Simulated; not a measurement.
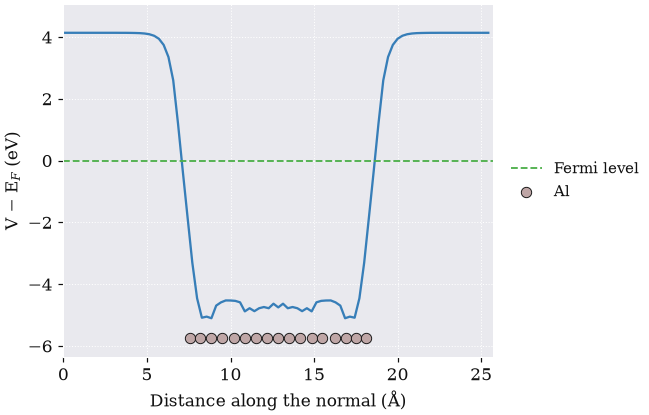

Plane-averaged electrostatic potential energy of an electron across the slab; circles at the bottom mark the heights of the atoms (positions after relaxation). System: a (221) slab cut from Al (Fm-3m), 17 atoms in the cell. DFT PBEsol, scalar-relativistic, plane waves, PAW, no spin polarisation, 12×4×1 k mesh, 420 eV cutoff, Gaussian smearing of 0.1 eV.

The work function is 4.14 eV, the same on both faces. The two vacuum levels agree, so the slab has no net dipole along its normal. The outermost atoms are 10.5 Å apart, which leaves 15.2 Å of vacuum in a cell 25.7 Å high.

The PBEsol relaxation behind this (17 atoms in its input) took 94 s (wall time) on 2 threads of Intel Xeon Platinum 8375C (Ice Lake), with a peak memory of 1 GiB. The host was shared, and the program was a development build.
